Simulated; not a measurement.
## Density-of-states calculation of BeF2 (part 2 of 2)

BeF2 (P6₂22, 9 atoms in the cell); DFT with PBE0, PAW plane waves, no spin polarisation; cutoff 420 eV, 3×3×2 k-mesh, Fermi–Dirac smearing. The structure derives from an entry of the Crystallography Open Database.

Geometry of the input (Å; fractional positions):
```
2.4274  4.2044  0.0000
-2.4274  4.2044  0.0000
0.0000  0.0000  5.3304
Be 0.5000  0.5000  0.0000
Be 0.5000  0.0000  0.3333
Be 0.0000  0.5000  0.6667
F  0.2110  0.2110  0.5000
F  0.7890  0.4220  0.8333
F  0.5780  0.2110  0.1667
F  0.7890  0.7890  0.5000
F  0.2110  0.5780  0.8333
F  0.4220  0.7890  0.1667
```

```
hybrid outer 2: dexx = +5.621e-7 eV, tail = 1.16e-8 eV, Δε = 1.22e-3 eV (about 2.82e-5 eV left of the loop's levels), ΔF = 6.47e-4 eV/Å (tail 2.09e-4)
hybrid SCF converged: 2 outer / 10 inner (+2 warm-up), last move |dexx| = 5.62e-7 eV, tail = 1.16e-8 eV
Stability not checked: this state was not tested for a lower state beside it, because the functional holds exact exchange (a hybrid, or Hartree-Fock), whose exchange loop this test does not read (fock_operator; see scf.lower_state_search)
Free energy (F): -5141.598434 eV
Frozen-core exchange: fock
Harris-Foulkes:  -5141.598434 eV  (|F-HF|=5.91e-11)
Internal energy: -5141.598434 eV  (E = F + TS)
E sigma→0 (E₀):  -5141.598434 eV
Fermi energy:    1.452820 eV
--- Per-component energies (eV) ---
  E_band       = -542.510321
  E_kinetic    = 1318.497875
  E_local      = -4424.890581  (includes V_loc(G=0)·N_el)
  E_nonlocal   = 448.314867
  E_hartree    = 1666.145326
  E_xc         = -414.816408
  E_vxc        = -521.023546  (∫ρ·V_xc dr)
  E_exx        = -190.111198  (= α·E_x^exact, valence–valence)
  E_paw        = -1320.555083  (= ΣΔE_a)
  E_vpaw       = -315.490689  (= ΣTr[D̂ρ^β])
  E_aug_tail   = 0.012573  (compensation charges beyond the density's cutoff)
  E_ewald      = -2223.998213
  E_core_change = -0.197593  (= ΣΔE_core)
  E_smearing   = -0.000000  (= −TS)
  E_closure    = 0.000001  (closes the sum)
  Σ components = -5141.598434   (vs F -5141.598434, Δ=-1.82e-12)
--- Forces (eV/Å), atoms counted from 1 ---
  atom   1  Be    -0.00000000    -0.00000000     0.00000000
  atom   2  Be    -0.00000000    -0.00000000    -0.00000000
  atom   3  Be    -0.00000000     0.00000000    -0.00000000
  atom   4  F      0.00000000    -0.09183278     0.00000000
  atom   5  F      0.07952952    -0.04591639    -0.00000000
  atom   6  F      0.07952952     0.04591639    -0.00000000
  atom   7  F      0.00000000     0.09183278     0.00000000
  atom   8  F     -0.07952952     0.04591639     0.00000000
  atom   9  F     -0.07952952    -0.04591639     0.00000000
  max |Σ_I F_I| component: 2.60e-18 eV/Å
--- Stress (GPa, compression-positive) ---
        1.210148       0.000000       0.000000
        0.000000       1.210148       0.000000
        0.000000       0.000000       1.044718
  P = ⅓ Tr σ = 1.1550 GPa (11.550 kbar)
--- Band table (eV; the first three rows and the last of 6) ---
  k-point 0: bands = ["-26.9807", "-26.2832", "-26.2832", "-26.0654", "-26.0313", "-26.0313", "-9.1697", "-9.1697", "-8.0356", "-7.9675", "-7.8958", "-7.8958", "-6.2456", "-6.2226", "-6.2226", "-6.1547", "-5.0334", "-5.0141", "-5.0141", "-4.9264", "-4.9264", "-4.5198", "-4.5198", "-4.3578", "6.9455", "11.3631", "11.3631", "12.2412", "12.2412", "13.8154", "15.2384", "16.3325", "16.3325"]
  k-point 1: bands = ["-26.7534", "-26.7534", "-26.0507", "-26.0507", "-26.0393", "-26.0260", "-9.7405", "-8.2927", "-8.2927", "-8.2780", "-8.2780", "-7.1729", "-6.0118", "-6.0041", "-6.0041", "-5.5714", "-5.5714", "-5.4368", "-5.4368", "-5.3372", "-4.8041", "-4.5296", "-4.3000", "-4.3000", "8.6629", "8.6629", "12.2266", "13.1506", "13.5654", "13.5654", "14.8012", "14.9523", "14.9523"]
  k-point 2: bands = ["-26.8323", "-26.4351", "-26.2706", "-26.0629", "-26.0482", "-26.0465", "-9.3079", "-8.9403", "-8.1197", "-8.0045", "-7.8381", "-7.3437", "-6.5248", "-6.2479", "-5.9669", "-5.7211", "-5.5976", "-5.3607", "-5.1768", "-4.9459", "-4.9418", "-4.7105", "-4.4942", "-4.3250", "8.2070", "10.7466", "11.8813", "12.2506", "12.7388", "13.0336", "15.0245", "15.1640", "15.7674"]
  k-point 5: bands = ["-26.7104", "-26.4141", "-26.4141", "-26.0691", "-26.0502", "-26.0502", "-8.8974", "-8.8974", "-8.5958", "-7.7790", "-7.7790", "-7.6477", "-6.5356", "-6.1430", "-6.1430", "-5.5754", "-5.5638", "-5.5638", "-4.8265", "-4.8202", "-4.8202", "-4.7188", "-4.6709", "-4.6709", "10.9370", "10.9370", "10.9383", "11.6049", "11.6049", "12.8673", "14.9725", "14.9725", "15.2538"]
--- Löwdin populations: 9 sites ---
  site symbol       q [e]
     0     Be      0.3249
     1     Be      0.3249
     2     Be      0.3249
     3      F      7.7614
     4      F      7.7614
     5      F      7.7614
     6      F      7.7614
     7      F      7.7614
     8      F      7.7614
  spilling = 0.009525 (of n_electrons = 48.000000)
--- Bader charges: 9 sites ---
  site symbol  charge [e]  shift [e]
     0     Be      1.7875     0.0004
     1     Be      1.7875     0.0004
     2     Be      1.7875     0.0004
     3      F     -0.8937     0.0002
     4      F     -0.8937     0.0002
     5      F     -0.8937     0.0002
     6      F     -0.8937     0.0002
     7      F     -0.8937     0.0002
     8      F     -0.8937     0.0002
  estimated error of the sums over rays = 3.3e-4 e
```

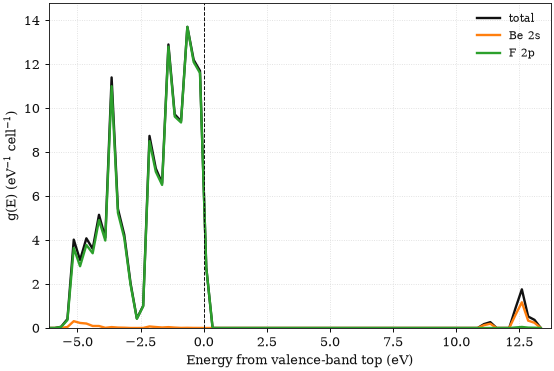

Figure 1. Density of states (projected on Löwdin-orthogonalised atomic shells), with energies from the valence-band top. There is a gap of 11.25 eV on the k-point mesh.

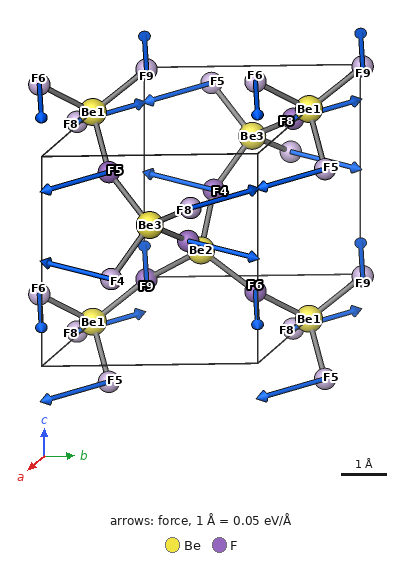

Figure 2. Forces on the atoms as blue arrows (ball-and-stick view of the cell of the calculation, set on other vectors, seen at an oblique angle; neighbours outside the cell are drawn fainter; atoms are numbered from 1 in the order of the input). The largest act on all 6 F atoms (0.09 eV/Å). The geometry is not a stationary point of this energy.

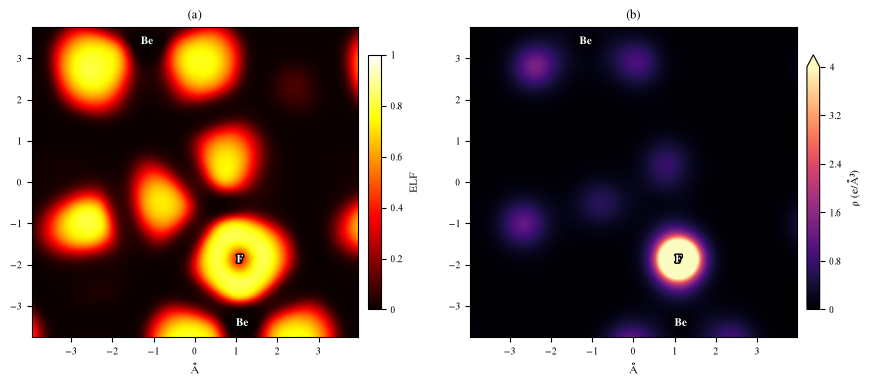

Figure 3. (a) ELF; (b) valence pseudo-density on the (111) plane of the conventional cell. Atoms in the plane: Be and F. Be–F (1.54 Å): ρ is about 1.1 e/Å³ halfway; the ELF is about 0.80 at the midpoint. Away from the nuclei the density in this plane falls to 0.004 e/Å³ at its lowest. In a PAW calculation such maps are meaningful between the atoms, not at the nuclei.

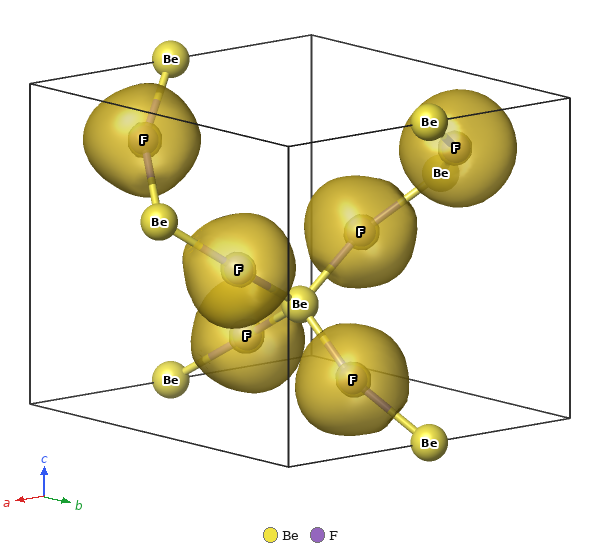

Figure 4. Isosurface of the electron localisation function at 0.65 (yellow), seen at an oblique angle. Core shells and regions of very low density are left out. Sticks mark near contacts. The outline is the cell set on symmetry axes. Along the contacts the grid gives the following. Be–F (1.54 Å): the ELF is about 0.80 at the midpoint.

Key numbers:

| quantity | value |
| --- | --- |
| outcome | converged |
| space group (tolerance 0.01 Å) | P6₂22 (180) |
| electrons treated | 48 |
| free energy | −5141.5984 eV |
| Fermi energy | 1.453 eV |
| gap on the k-point mesh | 11.25 eV |
| pressure | 1.16 GPa |
| largest force (length of the vector) | 0.092 eV/Å |
| wall time | 32 s (CPU time 63 s) |
| peak memory | 0.77 GiB |

The program warns: the exchange loop's threshold is looser than advised for the stress; the SCF threshold is looser than advised for the printed stress; the structure was made exactly symmetric.
